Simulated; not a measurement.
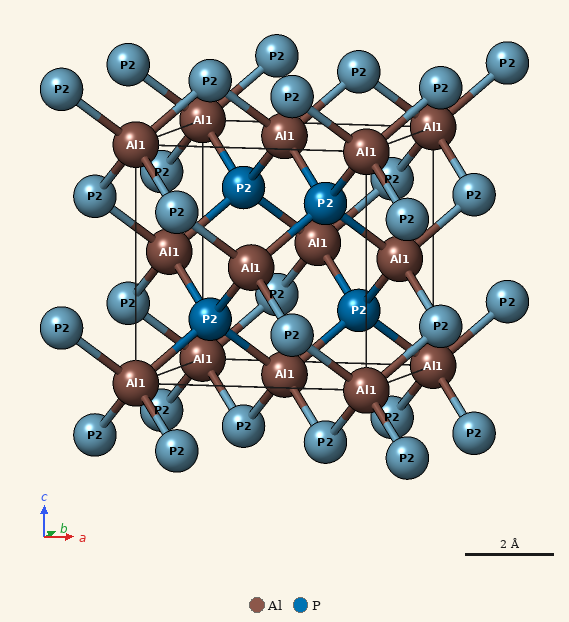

**Figure 1.** The input geometry (ball-and-stick view of the cell 4 times as large as that of the calculation, set on its symmetry axes, seen slightly off an axis; neighbours outside the cell are drawn fainter; atoms are numbered from 1 in the order of the input).

Phonon calculation of AlP (part 1 of 2)

AlP (F-43m, 2 atoms in the cell), computed with DFT, r2SCAN, PAW with the program's default frozen-core files, scalar-relativistic; harmonic phonons by finite displacements, no spin polarisation.

The structure derives from an entry of the Crystallography Open Database. It belongs to a series of runs on one base structure; here: volume scaled by 1.015, PAW files. Figures and captions count atoms from 1; the log counts them from 0 in places.

The input:
```yaml
crystal:
  lattice:
    - [0.0, 2.75285263027, 2.75285263027]
    - [2.75285263027, 0.0, 2.75285263027]
    - [2.75285263027, 2.75285263027, 0.0]
  atoms:
    - { symbol: Al, position: [0.0, 0.0, 0.0] }
    - { symbol: P, position: [0.75, 0.75, 0.75] }
kpoints:
  mp_grid: { grid: [6, 6, 6] }
scf:
  occupations: { method: fixed }
hamiltonian:
  xc: r2scan
  pseudopotentials: { kind: paw }
phonons:
  qmesh: [2, 2, 2]
  qpath:
    path:
      - [0.0, 0.0, 0.0]
      - [-0.5, -0.5, 0.0]
      - [-0.375, -0.375, 0.25]
      - [-0.375, 0.0, 0.375]
      - [0.0, 0.0, 0.0]
      - [0.0, 0.0, 0.5]
      - [-0.5, -0.25, 0.25]
      - [-0.5, -0.5, 0.0]
    npoints: 6
  temperatures: { t_min: 0, t_max: 1000, t_step: 100 }
```

Run on 1 thread of AMD EPYC (Zen 5), 64 GiB of memory available, shared host.

Command:
```bash
dft run input.yaml --threads 1 --pin off --max-ram 3072MiB --backend cpu --events-out ev --progress --plain --runs-dir out
```

Log:
```
Warning: phonons: the dynamical matrix that this run interpolates holds no multipole term above the dipole-dipole one, and a site of this crystal is no centre of inversion, so its interpolated transverse optical and acoustic branches and sound speeds can stay off near Gamma, and the density of states and the thermodynamics with them. What a run solves at a wave vector of phonons.qpoints, Gamma apart, where the deck admits one, is free of this, and under fd what a larger phonons.supercell samples
Engine: dft, x86_64-unknown-linux-gnu
Pseudopotentials: kind: paw
Pseudopotential: Al, paw, valence charge 3, recommended cutoff 500 eV (meta_gga), Al.paw
Pseudopotential: P, paw, valence charge 5, recommended cutoff 500 eV (meta_gga), P.paw
Functional definition: r2SCAN
  parameter k0 = 0.174
  parameter k1 = 0.065
  parameter a1 = 4.9479
  exchange = r2scan_x(k0 = k0, k1 = k1, a1 = a1)
  correlation = r2scan_c
Crystal: 4 atoms, lattice volume = 83.447 Å³
Basis set: ecut = 500 eV, 2101 PW (Γ), FFT grids on a1, a2, −a1+a2+a3, exchange–correlation on 150×150×225 points (125 copies of the dense FFT grid, shifted against one another)
Bands: 12, of which v1, the nominal top of the filled ones, is band 8 counted from 1 (7 counted from 0)
Symmetry: 16 space group operations
k-points: 20 of 108 (time reversal used)
Non-local potential: Al, projectors of the file, l = 0: 2, l = 1: 2, l = 2: 1
Non-local potential: P, projectors of the file, l = 0: 2, l = 1: 2, l = 2: 2
PAW form: soft (Blöchl's): semilocal exchange-correlation on the pseudo side does not see the compensation charge
PAW frozen core: Al, regenerated for the run's functional (the file was generated under x = pbe(κ = 0.804, μ = 0.2195149727645171), c = pbe(β = 0.06672455060314922))
PAW frozen core: P, regenerated for the run's functional (the file was generated under x = pbe(κ = 0.804, μ = 0.2195149727645171), c = pbe(β = 0.06672455060314922))
PAW one-centre angular grid: Al, 302 points (default); XC on 160 Gauss nodes
PAW one-centre angular grid: P, 302 points (default); XC on 160 Gauss nodes
Initial density: handed on by an earlier stage of this run
Initial wavefunctions: those handed on with the density
Functional: x = r2scan, c = r2scan; τ floored in thin density (d = 2e-4 eV/Å³)
SCF iter   1: F=—  HF=-2602.114971 eV  |F-HF|=—  |Δ(HF+E_count)|=         —  Δρ=1.15e-7  dr2=1.28e-11  dr2_τ=1.27e-13  ethr=3.91e-12  ⟨swp⟩=3.0  Hψ=1120  notcnv=0
preconditioner: auto → none  [insulator: Δε(μ)=1.951 eV  Ē_g=9.001 eV  n_scr=14 (ndim 8)  ℏωp=16.3 eV  f_vac=0.000  ε∞_Penn≈4.3]
SCF iter   2: F=-2602.114971 eV  HF=-2602.114971 eV  |F-HF|=2.73e-12  |Δ(HF+E_count)|=  1.05e-11  Δρ=5.74e-8  dr2=1.86e-12  dr2_τ=4.05e-14  ethr=1.00e-12  ⟨swp⟩=4.0  Hψ=753  notcnv=0
SCF 1 converged in 2 iterations: F = -2602.114971 eV  dr2 = 1.86e-12
  greatest PAW one-centre occupation: 0.775 electrons in one spin orbital (limit 2), on the P atom at site 3 (counted from 0), in its partial waves of l = 0
iter 1 solved again at ethr=1.00e-12 eV; its pass at ethr=3.10e-3 eV (dr2=1.76e-12 eV) is discarded
SCF iter   1: F=—  HF=-2602.114971 eV  |F-HF|=—  |Δ(HF+E_count)|=         —  Δρ=5.74e-8  dr2=1.86e-12  dr2_τ=4.05e-14  ethr=1.00e-12  ⟨swp⟩=1.6  Hψ=1338  notcnv=0
SCF iter   2: F=-2602.114971 eV  HF=-2602.114971 eV  |F-HF|=0.00e0  |Δ(HF+E_count)|=  1.36e-12  Δρ=3.11e-8  dr2=5.13e-13  dr2_τ=8.61e-15  ethr=1.00e-12  ⟨swp⟩=3.9  Hψ=695  notcnv=0
SCF 2 converged in 2 iterations: F = -2602.114971 eV  dr2 = 5.13e-13
Crystal: 2 atoms, lattice volume = 41.723 Å³
Basis set: ecut = 500 eV, 1067 PW (Γ), exchange–correlation on 120×120×120 points (64 copies of the dense FFT grid, shifted against one another)
Bands: 8, of which v1, the nominal top of the filled ones, is band 4 counted from 1 (3 counted from 0)
Symmetry: 24 space group operations
k-points: 46 of 216 (irreducible under 4 space group operations, time reversal used)
Initial density: read from a saved state, or passed on in memory by an earlier SCF of this step, an earlier step, the calling program or the single point that the run made first
Initial wavefunctions: pseudopotential atomic-orbital guess
iter 1 solved again at ethr=1.78e-7 eV; its pass at ethr=3.10e-3 eV (dr2=1.42e-5 eV) is discarded
SCF iter   1: F=—  HF=-1301.057486 eV  |F-HF|=—  |Δ(HF+E_count)|=         —  Δρ=6.83e-7  dr2=9.46e-11  dr2_τ=4.91e-12  ethr=1.78e-7  ⟨swp⟩=3.2  Hψ=3896  notcnv=0  defer=91
eigensolver tolerance schedule: the retry pair's looser diagonalisation over-reported the residual by 150358.73 of it (diagonalisation noise at an unbounded share of the residual, at the tolerance the schedule requests for it); recorded, not acted on — ethr = c·dr2/N_el stays at c = 1.0e-1
preconditioner: auto → none  [insulator: Δε(μ)=1.951 eV  Ē_g=10.507 eV  n_scr=8 (ndim 8)  ℏωp=16.3 eV  f_vac=0.000  ε∞_Penn≈3.4]
SCF iter   2: F=—  HF=-1301.057486 eV  |F-HF|=—  |Δ(HF+E_count)|=   1.67e-7  Δρ=3.36e-7  dr2=2.82e-11  dr2_τ=4.22e-12  ethr=1.18e-12  ⟨swp⟩=8.3  Hψ=2471  notcnv=0
SCF iter   3: F=-1301.057486 eV  HF=-1301.057486 eV  |F-HF|=2.27e-12  |Δ(HF+E_count)|=  3.41e-12  Δρ=2.21e-7  dr2=1.13e-11  dr2_τ=5.80e-13  ethr=1.00e-12  ⟨swp⟩=1.0  Hψ=920  notcnv=0
SCF 3 converged in 3 iterations: F = -1301.057486 eV  dr2 = 1.13e-11
  greatest PAW one-centre occupation: 0.775 electrons in one spin orbital (limit 2), on the P atom at site 1 (counted from 0), in its partial waves of l = 0
NSCF: frozen V_eff on 2 k-points
DFPT response loops at Γ: preconditioner auto → none (the input reference at scf.mixing.eps_inf says where Resta's filter doesn't serve); β = 0.50; Broyden in place of MSR1
── the response to a field inside a basis, on 6×6×6 k-points: an SCF that follows is theirs, and a resumed run solves both again ──
Bands: 5, of which v1, the nominal top of the filled ones, is band 4 counted from 1 (3 counted from 0)
k-points: 28 of 216 (irreducible under 6 space group operations, time reversal used)
Initial wavefunctions: pseudopotential atomic-orbital guess (no wavefunctions were taken with the density)
Eigensolver: Dense (28 Hₖ)
SCF iter   1: F=—  HF=-1301.063040 eV  |F-HF|=—  |Δ(HF+E_count)|=         —  Δρ=1.88e-4  dr2=2.60e-5  dr2_τ=3.97e-7  ethr=1.00e-1
preconditioner: auto → none  [insulator: Δε(μ)=2.278 eV  Ē_g=8.302 eV  n_scr=8 (ndim 8)  ℏωp=16.3 eV  f_vac=0.000  ε∞_Penn≈4.8]
SCF iter   2: F=—  HF=-1301.063034 eV  |F-HF|=—  |Δ(HF+E_count)|=   5.80e-6  Δρ=6.25e-5  dr2=1.41e-6  dr2_τ=1.78e-7  ethr=3.25e-7
SCF iter   3: F=—  HF=-1301.063034 eV  |F-HF|=—  |Δ(HF+E_count)|=   4.20e-7  Δρ=2.45e-5  dr2=1.94e-7  dr2_τ=9.15e-9  ethr=1.76e-8
SCF iter   4: F=-1301.063034 eV  HF=-1301.063034 eV  |F-HF|=3.43e-11  |Δ(HF+E_count)|=   7.14e-8  Δρ=2.43e-6  dr2=1.74e-9  dr2_τ=9.71e-11  ethr=2.42e-9
SCF 1 converged in 4 iterations: F = -1301.063034 eV  dr2 = 1.74e-9
  greatest PAW one-centre occupation: 0.776 electrons in one spin orbital (limit 2), on the P atom at site 1 (counted from 0), in its partial waves of l = 0
DFPT response loops at Γ: mixed as the last ones told, above
Symmetry: 1 space group operations
k-points: 56 of 108 (time reversal used)
iter 1 solved again at ethr=2.95e-8 eV; its pass at ethr=3.10e-3 eV (dr2=4.72e-6 eV) is discarded
SCF iter   1: F=—  HF=-2602.114939 eV  |F-HF|=—  |Δ(HF+E_count)|=         —  Δρ=6.84e-5  dr2=5.19e-6  dr2_τ=1.75e-7  ethr=2.95e-8  ⟨swp⟩=2.8  Hψ=4249  notcnv=0  defer=84
preconditioner: auto → none  [insulator: Δε(μ)=1.943 eV  Ē_g=9.001 eV  n_scr=14 (ndim 8)  ℏωp=16.3 eV  f_vac=0.000  ε∞_Penn≈4.3]
SCF iter   2: F=—  HF=-2602.114938 eV  |F-HF|=—  |Δ(HF+E_count)|=   8.12e-7  Δρ=2.66e-5  dr2=4.02e-7  dr2_τ=8.07e-9  ethr=2.95e-8  ⟨swp⟩=2.3  Hψ=1029  notcnv=0  defer=79
SCF iter   3: F=—  HF=-2602.114938 eV  |F-HF|=—  |Δ(HF+E_count)|=   2.65e-7  Δρ=1.03e-5  dr2=5.47e-8  dr2_τ=1.10e-9  ethr=2.51e-9  ⟨swp⟩=2.4  Hψ=1114  notcnv=0  defer=79
SCF iter   4: F=—  HF=-2602.114938 eV  |F-HF|=—  |Δ(HF+E_count)|=   6.52e-8  Δρ=1.44e-6  dr2=1.68e-9  dr2_τ=4.37e-11  ethr=3.42e-10  ⟨swp⟩=2.6  Hψ=1149  notcnv=0  defer=78
SCF iter   5: F=—  HF=-2602.114938 eV  |F-HF|=—  |Δ(HF+E_count)|=   1.02e-9  Δρ=3.69e-7  dr2=2.00e-10  dr2_τ=4.34e-12  ethr=1.05e-11  ⟨swp⟩=2.5  Hψ=1266  notcnv=0  defer=78
SCF iter   6: F=—  HF=-2602.114938 eV  |F-HF|=—  |Δ(HF+E_count)|=  4.55e-13  Δρ=1.43e-7  dr2=2.89e-11  dr2_τ=8.89e-13  ethr=1.25e-12  ⟨swp⟩=2.6  Hψ=1157  notcnv=0  defer=79
SCF iter   7: F=-2602.114938 eV  HF=-2602.114938 eV  |F-HF|=4.55e-13  |Δ(HF+E_count)|=  4.55e-12  Δρ=3.55e-8  dr2=8.11e-13  dr2_τ=1.63e-14  ethr=1.00e-12  ⟨swp⟩=6.4  Hψ=3000  notcnv=0
SCF 2 converged in 7 iterations: F = -2602.114938 eV  dr2 = 8.11e-13
Symmetry: 2 space group operations
k-points: 40 of 108 (time reversal used)
iter 1 solved again at ethr=1.33e-8 eV; its pass at ethr=3.10e-3 eV (dr2=2.12e-6 eV) is discarded
SCF iter   1: F=—  HF=-2602.114936 eV  |F-HF|=—  |Δ(HF+E_count)|=         —  Δρ=6.67e-5  dr2=3.95e-6  dr2_τ=1.58e-7  ethr=1.33e-8  ⟨swp⟩=3.2  Hψ=3287  notcnv=0  defer=80
preconditioner: auto → none  [insulator: Δε(μ)=1.948 eV  Ē_g=9.001 eV  n_scr=14 (ndim 8)  ℏωp=16.3 eV  f_vac=0.000  ε∞_Penn≈4.3]
SCF iter   2: F=—  HF=-2602.114936 eV  |F-HF|=—  |Δ(HF+E_count)|=   2.30e-9  Δρ=2.96e-5  dr2=5.28e-7  dr2_τ=5.68e-9  ethr=1.33e-8  ⟨swp⟩=2.1  Hψ=734  notcnv=0  defer=80
SCF iter   3: F=—  HF=-2602.114937 eV  |F-HF|=—  |Δ(HF+E_count)|=   2.88e-7  Δρ=1.18e-5  dr2=1.70e-7  dr2_τ=2.78e-9  ethr=3.30e-9  ⟨swp⟩=2.2  Hψ=724  notcnv=0  defer=80
SCF iter   4: F=—  HF=-2602.114937 eV  |F-HF|=—  |Δ(HF+E_count)|=   2.31e-8  Δρ=4.15e-6  dr2=2.12e-8  dr2_τ=3.03e-10  ethr=1.06e-9  ⟨swp⟩=2.0  Hψ=690  notcnv=0  defer=80
SCF iter   5: F=—  HF=-2602.114937 eV  |F-HF|=—  |Δ(HF+E_count)|=   5.22e-9  Δρ=1.01e-6  dr2=6.06e-10  dr2_τ=1.08e-11  ethr=1.33e-10  ⟨swp⟩=2.6  Hψ=817  notcnv=0  defer=80
SCF iter   6: F=—  HF=-2602.114937 eV  |F-HF|=—  |Δ(HF+E_count)|=  7.34e-10  Δρ=2.08e-7  dr2=3.20e-11  dr2_τ=6.88e-13  ethr=3.79e-12  ⟨swp⟩=2.2  Hψ=822  notcnv=0  defer=80
SCF iter   7: F=-2602.114937 eV  HF=-2602.114937 eV  |F-HF|=9.09e-13  |Δ(HF+E_count)|=  2.36e-11  Δρ=3.01e-8  dr2=5.92e-13  dr2_τ=1.74e-14  ethr=1.00e-12  ⟨swp⟩=6.6  Hψ=2242  notcnv=0
SCF 3 converged in 7 iterations: F = -2602.114937 eV  dr2 = 5.92e-13
iter 1 solved again at ethr=1.97e-12 eV; its pass at ethr=3.10e-3 eV (dr2=3.16e-10 eV) is discarded
SCF iter   1: F=—  HF=-2602.114937 eV  |F-HF|=—  |Δ(HF+E_count)|=         —  Δρ=8.41e-7  dr2=3.17e-10  dr2_τ=8.79e-10  ethr=1.97e-12  ⟨swp⟩=3.4  Hψ=3165  notcnv=0  defer=63
preconditioner: auto → none  [insulator: Δε(μ)=1.946 eV  Ē_g=9.001 eV  n_scr=14 (ndim 8)  ℏωp=16.3 eV  f_vac=0.000  ε∞_Penn≈4.3]
SCF iter   2: F=—  HF=-2602.114937 eV  |F-HF|=—  |Δ(HF+E_count)|=  3.13e-10  Δρ=4.13e-7  dr2=6.54e-11  dr2_τ=7.41e-12  ethr=1.97e-12  ⟨swp⟩=2.3  Hψ=766  notcnv=0  defer=63
SCF iter   3: F=—  HF=-2602.114937 eV  |F-HF|=—  |Δ(HF+E_count)|=  5.00e-11  Δρ=1.32e-7  dr2=2.89e-11  dr2_τ=6.34e-13  ethr=1.00e-12  ⟨swp⟩=2.4  Hψ=722  notcnv=0  defer=63
SCF iter   4: F=-2602.114937 eV  HF=-2602.114937 eV  |F-HF|=9.09e-13  |Δ(HF+E_count)|=  4.55e-12  Δρ=3.54e-8  dr2=7.96e-13  dr2_τ=3.01e-14  ethr=1.00e-12  ⟨swp⟩=5.3  Hψ=2345  notcnv=0
SCF 4 converged in 4 iterations: F = -2602.114937 eV  dr2 = 7.96e-13
Basis set: ecut = 500 eV, 2135 PW (Γ), FFT grids on a1, a2, −a2+a3, exchange–correlation on 150×150×250 points (125 copies of the dense FFT grid, shifted against one another)
Symmetry: 12 space group operations
k-points: 16 of 108 (time reversal used)
SCF iter   1: F=—  HF=-2602.114971 eV  |F-HF|=—  |Δ(HF+E_count)|=         —  Δρ=1.02e-7  dr2=1.06e-11  dr2_τ=1.18e-13  ethr=3.91e-12  ⟨swp⟩=3.0  Hψ=896  notcnv=0
preconditioner: auto → none  [insulator: Δε(μ)=1.951 eV  Ē_g=9.018 eV  n_scr=16 (ndim 8)  ℏωp=16.3 eV  f_vac=0.000  ε∞_Penn≈4.3]
SCF iter   2: F=-2602.114971 eV  HF=-2602.114971 eV  |F-HF|=1.82e-12  |Δ(HF+E_count)|=  7.73e-12  Δρ=4.96e-8  dr2=1.41e-12  dr2_τ=3.21e-14  ethr=1.00e-12  ⟨swp⟩=4.0  Hψ=607  notcnv=0
SCF 5 converged in 2 iterations: F = -2602.114971 eV  dr2 = 1.41e-12
k-points: 34 of 108 (time reversal used)
iter 1 solved again at ethr=3.87e-8 eV; its pass at ethr=3.10e-3 eV (dr2=6.19e-6 eV) is discarded
```

Time and hardware: the r2SCAN phonon run behind this took 50 s of wall time on one thread of AMD EPYC 9R45 (Zen 5). The machine was shared, so the time is rough. The program was a development build.
